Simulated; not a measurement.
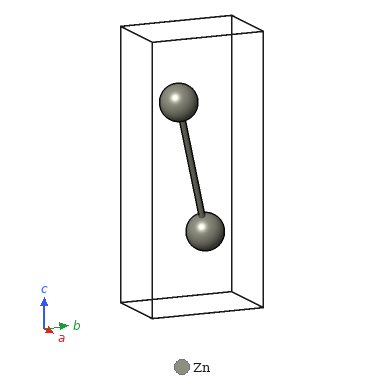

System: Zn, space group P6_3/mmc (No. 194). The picture shows the conventional cell.

The given structure:
```cif
data_structure
_symmetry_space_group_name_H-M 'P 1'
_symmetry_Int_Tables_number 1
_cell_length_a 2.6648
_cell_length_b 2.6648
_cell_length_c 4.9467
_cell_angle_alpha 90.000
_cell_angle_beta 90.000
_cell_angle_gamma 120.000
_cell_volume 30.42
loop_
_atom_site_label
_atom_site_type_symbol
_atom_site_fract_x
_atom_site_fract_y
_atom_site_fract_z
_atom_site_occupancy
Zn1 Zn 0.33333 0.66667 0.25000 1
Zn2 Zn 0.66667 0.33333 0.75000 1
```

How it was computed, with an electronic-structure code: periodic Kohn-Sham DFT of a crystal at fixed atoms, scaled to the stated factor times the given cell; pressure positive in compression, energy less spherical unpolarised free atoms. Level: PBEsol.

- method: all-electron LAPW
- relativity: scalar
- k mesh: 18×18×8
- occupations: Fermi–Dirac
- smearing width: 0.03 eV
- basis error target: 0.25 (meV/atom)
- nucleus: Gaussian

V(given) is 15.21 Å³/atom.

Predict the energy less free atoms and pressure against V/V(given). The V/V(given) takes the values 0.940, 0.950, 0.960, 0.975, 0.980, 0.990, 1.000, 1.010, 1.020, 1.025, 1.040, 1.050, 1.060.

The energy less free atoms rises from −1.5823 eV/atom at V/V(given) 0.940 to −1.5242 eV/atom at 1.060. The pressure falls from −0.726 GPa at V/V(given) 0.940 to −8.378 GPa at 1.060.

```json
{"V/V(given)": "0.940", "energy less free atoms (eV/atom)": "-1.5823", "pressure (GPa)": "-0.726"}
{"V/V(given)": "0.950", "energy less free atoms (eV/atom)": "-1.5812", "pressure (GPa)": "-1.643"}
{"V/V(given)": "0.960", "energy less free atoms (eV/atom)": "-1.5792", "pressure (GPa)": "-2.499"}
{"V/V(given)": "0.975", "energy less free atoms (eV/atom)": "-1.5748", "pressure (GPa)": "-3.673"}
{"V/V(given)": "0.980", "energy less free atoms (eV/atom)": "-1.5730", "pressure (GPa)": "-4.036"}
{"V/V(given)": "0.990", "energy less free atoms (eV/atom)": "-1.5688", "pressure (GPa)": "-4.727"}
{"V/V(given)": "1.000", "energy less free atoms (eV/atom)": "-1.5640", "pressure (GPa)": "-5.371"}
{"V/V(given)": "1.010", "energy less free atoms (eV/atom)": "-1.5586", "pressure (GPa)": "-5.972"}
{"V/V(given)": "1.020", "energy less free atoms (eV/atom)": "-1.5527", "pressure (GPa)": "-6.528"}
{"V/V(given)": "1.025", "energy less free atoms (eV/atom)": "-1.5495", "pressure (GPa)": "-6.790"}
{"V/V(given)": "1.040", "energy less free atoms (eV/atom)": "-1.5393", "pressure (GPa)": "-7.520"}
{"V/V(given)": "1.050", "energy less free atoms (eV/atom)": "-1.5320", "pressure (GPa)": "-7.964"}
{"V/V(given)": "1.060", "energy less free atoms (eV/atom)": "-1.5242", "pressure (GPa)": "-8.378"}
```

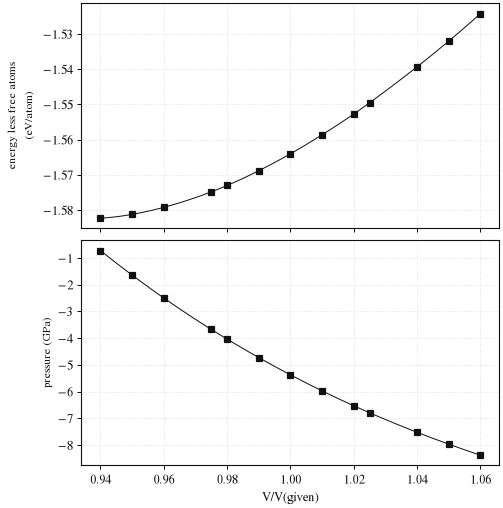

Note: the volumes run don't bracket the minimum of the energy, so any equilibrium value is extrapolated; the atomic fractions, and in a volume scan the shape, are frozen while scaling, which makes layered, chain and framework solids too stiff.

Cost: 11 timed runs behind this (inputs of 2 atoms) took 32 to 43 s of wall time each (median 35 s), on one thread of Arm Neoverse V2. Launch command: `dft run input.yaml --threads 1 --pin off --max-ram 3072MiB --backend cpu --events-out ev --progress --plain --runs-dir out`. The hosts were shared with other jobs. The program was a development build.
